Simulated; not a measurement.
System: CdTe.

Input file:

```
crystal:
  lattice:
    - [4.6332671542, 0.0, 0.0]
    - [-2.3166335771, 4.012527058, 0.0]
    - [0.0, 0.0, 7.60243218]
  atoms:
    - { symbol: Cd, position: [0.3333333333, 0.6666666667, 0.00036456] }
    - { symbol: Cd, position: [0.6666666667, 0.3333333333, 0.50036456] }
    - { symbol: Te, position: [0.3333333333, 0.6666666667, 0.37463544] }
    - { symbol: Te, position: [0.6666666667, 0.3333333333, 0.87463544] }
kpoints:
  mp_grid: { grid: [8, 8, 4] }
  band_path:
    path:
      - [0.0, 0.0, 0.0]
      - [0.5, 0.0, 0.0]
      - [0.3333333333, 0.3333333333, 0.0]
      - [0.0, 0.0, 0.0]
      - [0.0, 0.0, 0.5]
      - [0.5, 0.0, 0.5]
      - [0.3333333333, 0.3333333333, 0.5]
      - [0.0, 0.0, 0.5]
      - [0.5, 0.0, 0.5]
    npoints: 14
scf:
  occupations: { method: fermi_dirac, width: 0.01 }
hamiltonian:
  xc: pbe
  pseudopotentials: { kind: paw }
output:
  forces: true
  stress: true
  eigenvalues: true
  efg: { contact_densities: true }
  populations: true
  bader: true
  dos: { projected: true, de: 0.2, e_range: [-14, 8] }
  write_density: true
  write_potential: true
  elf: true
  volumetric_format: npy
```

Run with:

```sh
dft run input.yaml --threads 1 --pin off --max-ram 4096MiB --backend cpu --events-out ev --progress --plain --runs-dir out
```

Below, planes, directions and counts refer to the conventional cell (a = 4.63 Å, b = 4.63 Å, c = 7.60 Å, α = 90.00°, β = 90.00°, γ = 120.00°).

Space group P6₃mc; a cell that goes back to a database of computed crystals (as listed there, or changed since), not necessarily the ambient phase.

All numbers below come from DFT, PBE, PAW with the program's default frozen-core files, scalar-relativistic.

> Predict the valence pseudo-density and electron localisation function between the atoms.

Cd–Te (2.85 Å): ρ at the midpoint is about 0.33 e/Å³; the ELF is about 0.50 at the midpoint and 0.15 at its lowest between the atoms.

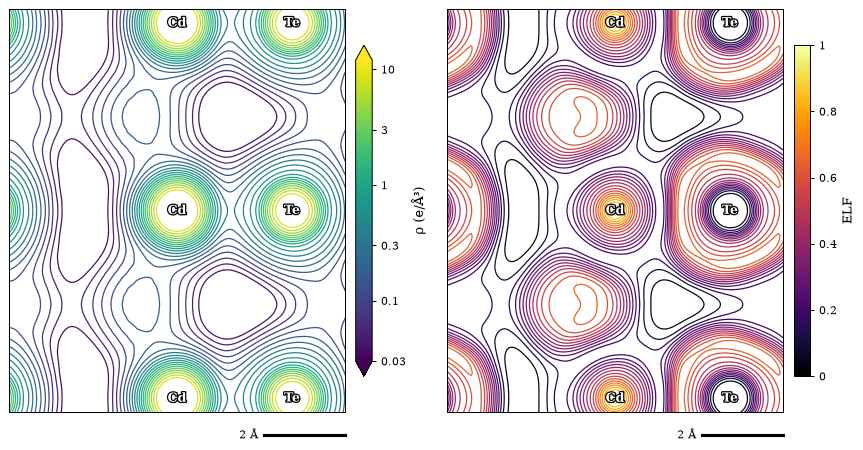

Computed valence pseudo-density and electron localisation function on the (11̄0) plane of the conventional cell, in this order. 

The density is the valence pseudo-density of a PAW calculation; it isn't the true density close to the nuclei.

The run behind this (4 atoms in its input) took 64 s on one thread of Intel Xeon Platinum 8488C (Sapphire Rapids), with a peak memory of 0.7 GiB. The host was shared, and the program was a development build.
